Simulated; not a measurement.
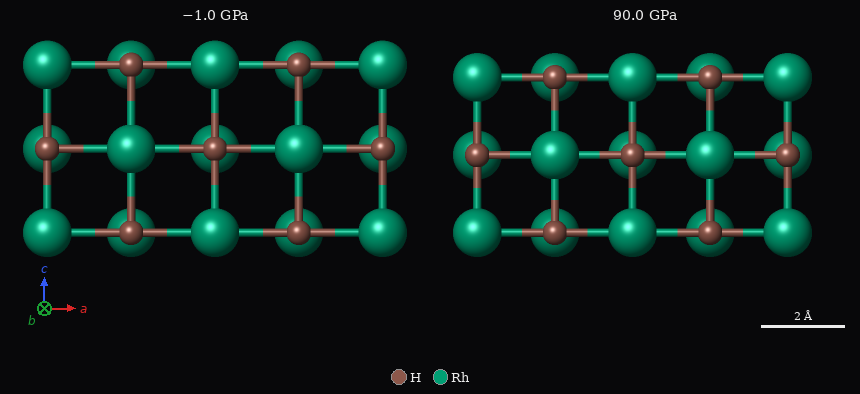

A crystal of HRh (set up in Fm-3m), relaxed (cell and atoms) at several target pressures. The picture shows the first and the last member. A ball-and-stick model of the conventional cell (4 times the calculation's cell), repeated 2 × 1 × 1 with one cell outlined, seen along the b axis. Lengths and directions refer to the drawn axes.

Computed with an electronic-structure code: DFT PBE, scalar-relativistic, plane waves, PAW. (plane-wave cutoff 420 eV; k-point mesh 18 × 18 × 18 at −1.0 to 50.0, 20 × 20 × 20 at 90.0 GPa; occupations gaussian; smearing width 0.1 eV; no spin polarisation; cell and atoms relaxed; force threshold 0.008 eV/Å)

| pressure (GPa) | volume (Å³/atom) | a (Å) |
| --- | --- | --- |
| −1.0 | 8.276 | 4.045 |
| 0.0 | 8.239 | 4.039 |
| 1.0 | 8.204 | 4.034 |
| 4.0 | 8.101 | 4.017 |
| 12.0 | 7.863 | 3.977 |
| 25.0 | 7.544 | 3.923 |
| 50.0 | ? | ? |
| 90.0 | 6.561 | 3.744 |

> Fill in the missing row.

Murnaghan's form V = V₀(1 + B′P/B₀)^(−1/B′), with V₀ = 8.239 Å³ from the row at zero pressure, fits the other rows with B₀ = 233 GPa and B′ = 4.31 (largest miss 0.003 Å³). At 50.0 GPa it gives 8.239 × (1 + 4.31 × 50.0/233)^(−1/4.31) = 7.078 Å³ per atom. The calculation gives 7.081 Å³/atom (a = 3.841 Å). The estimate is 0.003 Å³/atom too low. From the first member to the last: Rh–Rh 2.861 → 2.648 Å, H–Rh 2.023 → 1.872 Å.

The whole series:

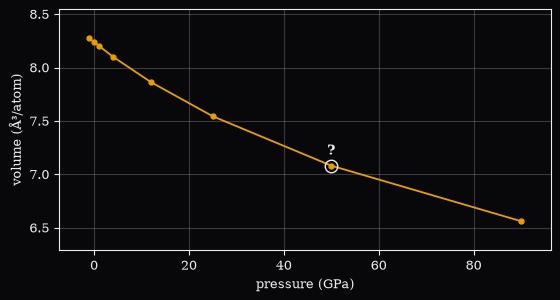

Cost: 8 of the runs behind this (inputs of 2 atoms) needed 6.8 to 17 s of wall time each (median 13 s), on one thread of Arm Neoverse V1 (where recorded). For example: PBE cell relaxation, 17 s. Launch command of the longest: `dft run input.yaml --threads 1 --pin off --max-ram 1331MiB --backend cpu --events-out ev --progress --plain --runs-dir out`. Some hosts were shared with other jobs. The program was a development build.
